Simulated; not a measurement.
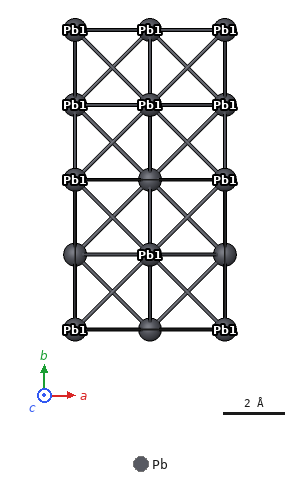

A crystal of Pb (Fm-3m): the cell is strained along x and oppositely along y, with the atoms kept at their fractional coordinates. x, y and z are the Cartesian axes of the input. The picture shows the reference cell. A ball-and-stick model of the conventional cell (4 times the calculation's cell), repeated 1 × 2 × 1 with one cell outlined, seen along the c axis. Lengths and directions refer to the drawn axes.

Method: DFT PBE, scalar-relativistic, plane waves, PAW. Set-up: plane-wave cutoff 420 eV; k-point mesh 16 × 16 × 16; occupations gaussian; smearing width 0.15 eV; no spin polarisation. Energies (free energies at the smearing named) are counted from the cell as listed in its source, which wasn't relaxed.

Input
```yaml
crystal:
  lattice:
    - [0.0, 2.4698, 2.4698]
    - [2.4698, 0.0, 2.4698]
    - [2.4698, 2.4698, 0.0]
  atoms:
    - { symbol: Pb, position: [0.0, 0.0, 0.0] }
basis:
  ecutwfc: 420
kpoints:
  mp_grid: { grid: [16, 16, 16] }
hamiltonian:
  xc: pbe
scf:
  occupations: { method: gaussian, width: 0.15 }
output:
  forces: true
  stress: true
  eigenvalues: true
```

Command:
```bash
dft run input.yaml --threads 1 --pin off --max-ram 2560MiB --backend cpu --events-out ev --progress --plain --runs-dir out
```

### Give the energy at each point (the strain: −0.0600, −0.0450, −0.0300, −0.0150, 0.0000, 0.0075, 0.0150, 0.0225, 0.0300, 0.0375, 0.0450, 0.0525, 0.0600).

```csv
strain,energy change (meV/atom)
−0.0600,13.2
−0.0450,8.1
−0.0300,3.8
−0.0150,0.9
0.0000,0.0
0.0075,0.2
0.0150,0.9
0.0225,2.1
0.0300,3.8
0.0375,5.9
0.0450,8.1
0.0525,10.5
0.0600,13.2
```

Points that are alike by symmetry were computed once.

The lowest computed point lies at the strain 0.00 (0.0 meV/atom). At the ends of the scan the energy is 13.2 meV/atom (−0.06) and 13.2 meV/atom (0.06). The unrelaxed reference is under a pressure of 2.7 GPa. The distortion takes the space group from Fm-3m to Fmmm. At the strain −0.06 the cell of the drawing goes a 4.940 → 4.643 Å, b 4.940 → 5.236 Å.

Run times: 8 of the runs behind this (PBE single point) took 3 to 17 s of wall time each (median 12 s), on one thread of Arm Neoverse V1. The hosts were shared with other jobs. The program was a development build.
